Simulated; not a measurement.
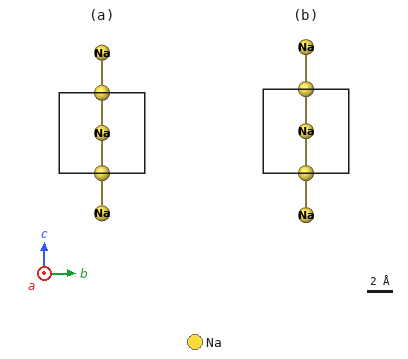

The structure of a wire of composition Na before (left) and after (right) a relaxation, at one scale.

A ball-and-stick model of the cell of the calculation, with the vacuum cut short, seen along the a axis.

Case: ladder chain of atoms.

Level of theory: DFT r2SCAN, scalar-relativistic, plane waves, PAW.

Input file:
```yaml
crystal:
  lattice:
    - [12.5, 0.0, 0.0]
    - [0.0, 9.3, 0.0]
    - [0.0, 0.0, 6.580485783]
  atoms:
    - { symbol: Na, position: [0.3618097986, 0.5, 0.0], spin: 0.5 }
    - { symbol: Na, position: [0.3618097986, 0.5, 0.5], spin: 0.5 }
    - { symbol: Na, position: [0.6381902014, 0.5, 0.0], spin: 0.5 }
    - { symbol: Na, position: [0.6381902014, 0.5, 0.5], spin: 0.5 }
basis:
  ecutwfc: 500
kpoints:
  mp_grid: { grid: [1, 1, 10] }
hamiltonian:
  xc: r2scan
scf:
  occupations: { method: gaussian, width: 0.05 }
output:
  forces: true
  stress: true
  eigenvalues: true
  populations: true
  write_density: true
  write_potential: true
  elf: true
  volumetric_format: npy
magnetization:
  spin_polarized: true
relax:
  adjacent_minimum: "off"
  f_tol: 0.01
  max_steps: 45
  cell: { fix: [a, b, alpha, beta, gamma], stress_tol: 0.03 }
```

Run as
```bash
dft run input.yaml --threads 2 --pin off --max-ram 5120MiB --backend cpu --events-out ev --progress --plain --runs-dir out
```

**Summarise the run.**

Over 3 accepted moves (4 points after the start) the energy falls by 27.0 meV per cell of the calculation. Largest force component: 0.017 eV/Å at the start, 0.0022 eV/Å at the end. At 1 point the geometry stayed and the basis and grid were re-selected for the new cell (energy shift of 0.7 meV per cell of the calculation at most each time). The largest moves relative to the structure's centre, 0.010 Å, are those of Na1, Na2, Na3 and Na4. Along the periodic axis the drawn cell goes c 6.580 → 6.882 Å (+4.6 %). Among the contacts that change: Na1–Na2 3.290 → 3.441 Å, Na1–Na3 3.455 → 3.435 Å.

Limits of the set-up: the k-point mesh may be coarse for a cell with partly filled bands.

Run time: the r2SCAN cell relaxation behind this (4 atoms in its input) took 3.9 min of wall time on 2 threads of Arm Neoverse V2, with a peak memory of 2.5 GiB. The host was shared with other jobs. The program was a development build.
